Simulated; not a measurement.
The coordinates of a crystal:

```cif
data_structure
_symmetry_space_group_name_H-M 'P 1'
_symmetry_Int_Tables_number 1
_cell_length_a 7.9482
_cell_length_b 7.9482
_cell_length_c 7.9482
_cell_angle_alpha 90.000
_cell_angle_beta 90.000
_cell_angle_gamma 90.000
_cell_volume 502.11
loop_
_atom_site_label
_atom_site_type_symbol
_atom_site_fract_x
_atom_site_fract_y
_atom_site_fract_z
_atom_site_occupancy
Mg1 Mg 0.50000 0.00000 0.00000 1
Pb1 Pb 0.25000 0.25000 0.75000 1
Pb2 Pb 0.25000 0.75000 0.75000 1
W1 W 0.00000 0.00000 0.00000 1
O1 O 0.50000 0.25850 0.00000 1
O2 O 0.50000 0.00000 0.74150 1
O3 O 0.00000 0.00000 0.75850 1
O4 O 0.24150 0.00000 0.00000 1
O5 O 0.50000 0.74150 0.00000 1
O6 O 0.75850 0.00000 0.00000 1
Mg2 Mg 0.50000 0.50000 0.50000 1
Pb3 Pb 0.25000 0.75000 0.25000 1
Pb4 Pb 0.25000 0.25000 0.25000 1
W2 W 0.00000 0.50000 0.50000 1
O7 O 0.50000 0.75850 0.50000 1
O8 O 0.50000 0.50000 0.24150 1
O9 O 0.00000 0.50000 0.25850 1
O10 O 0.24150 0.50000 0.50000 1
O11 O 0.50000 0.24150 0.50000 1
O12 O 0.75850 0.50000 0.50000 1
Mg3 Mg 0.00000 0.00000 0.50000 1
Pb5 Pb 0.75000 0.25000 0.25000 1
Pb6 Pb 0.75000 0.75000 0.25000 1
W3 W 0.50000 0.00000 0.50000 1
O13 O 0.00000 0.25850 0.50000 1
O14 O 0.00000 0.00000 0.24150 1
O15 O 0.50000 0.00000 0.25850 1
O16 O 0.74150 0.00000 0.50000 1
O17 O 0.00000 0.74150 0.50000 1
O18 O 0.25850 0.00000 0.50000 1
Mg4 Mg 0.00000 0.50000 0.00000 1
Pb7 Pb 0.75000 0.75000 0.75000 1
Pb8 Pb 0.75000 0.25000 0.75000 1
W4 W 0.50000 0.50000 0.00000 1
O19 O 0.00000 0.75850 0.00000 1
O20 O 0.00000 0.50000 0.74150 1
O21 O 0.50000 0.50000 0.75850 1
O22 O 0.74150 0.50000 0.00000 1
O23 O 0.00000 0.24150 0.00000 1
O24 O 0.25850 0.50000 0.00000 1
```

Question: Interpret the file: composition, symmetry and coordination.

Answer: Its composition is MgPb₂WO₆. It takes space group Fm-3m (No. 225) on a face-centred cubic lattice. The arrangement is known as double perovskite (elpasolite, K₂NaAlF₆ type). With Z = 4, the cell contains 4 Mg, 8 Pb, 4 W, 24 O. The Mg atoms are each bonded to six O in an octahedral arrangement at 2.05 Å. About every Pb there are twelve O in a cuboctahedral arrangement at 2.81 Å. The coordination shell of W holds six O in an octahedral arrangement at 1.92 Å. About every O there are four Pb, one Mg and one W in a distorted octahedral arrangement (2.81 Å to Pb, 2.05 Å to Mg, 1.92 Å to W). The bonds build a three-dimensional framework.

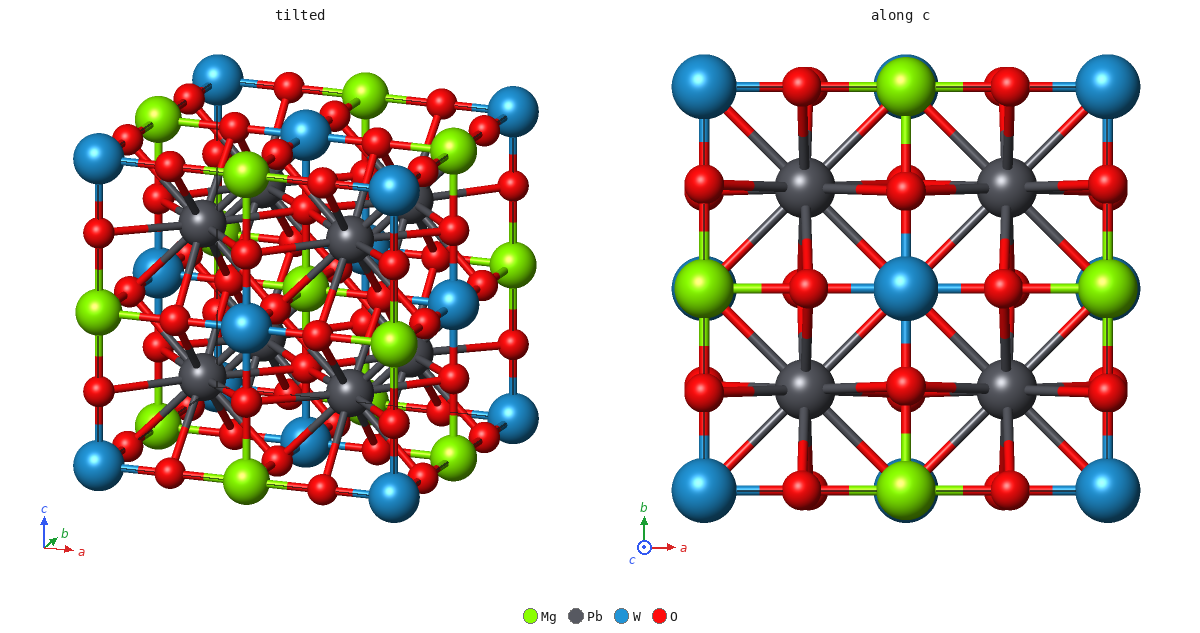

We look at a ball-and-stick model of the crystal slightly off an axis and along the c axis. The wireframe shows the conventional unit cell. Colours: magnesium green, lead dark grey, tungsten blue, oxygen red.

It goes back to a structure listed in the Materials Project. A relaxation with DFT PBEsol, scalar-relativistic, plane waves, PAW gave the geometry drawn.

Time and hardware: the PBEsol cell relaxation behind this (10 atoms in its input) took 17 s (wall time) on 2 threads of Arm Neoverse V2, with a peak memory of 0.49 GiB. Command: `dft run input.yaml --threads 2 --pin off --max-ram 5120MiB --backend cpu --events-out ev --progress --plain --runs-dir out`. The host was shared, so the time is rough. The program was a development build.
